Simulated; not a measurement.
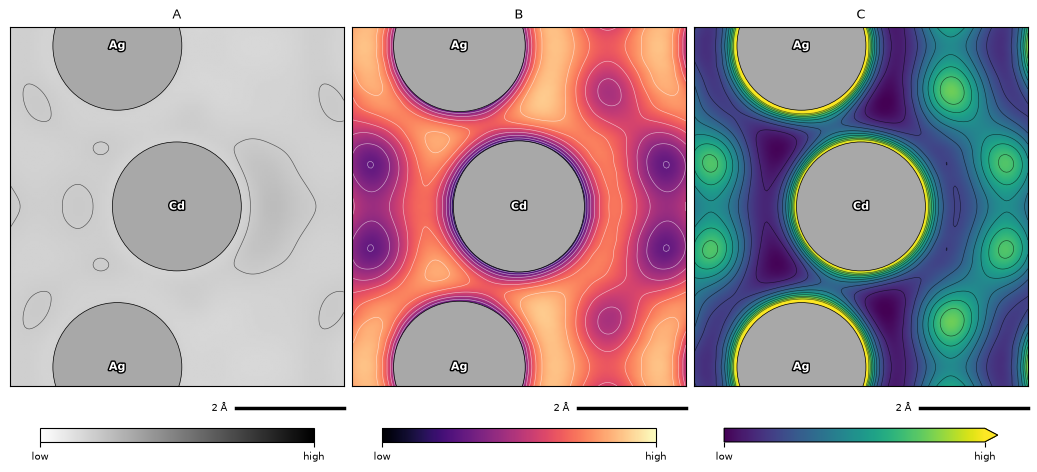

CdAg: 3 fields on the (101) plane of the conventional cell, with unlabelled colour scales. Grey discs cover the atomic cores.

Space group C2; a structure from a database of computed crystals, not necessarily the ambient phase; changed on purpose from its base cell (strained and moved within a subgroup); computed pressure about −8 GPa in this cell; computed without spin polarisation.

Method: DFT PBEsol, scalar-relativistic, plane waves, PAW.

> Match the panels to the quantities (electron localisation function, electrostatic potential energy of an electron and valence pseudo-density).

Panel A: electron localisation function. Panel B: electrostatic potential energy of an electron (low next to the atoms, rising into the space between them). Panel C: valence pseudo-density.

Timing: the PBEsol single point behind this (2 atoms in its input) took 35 s of wall time on one thread (processor not recorded). The program was a development build.
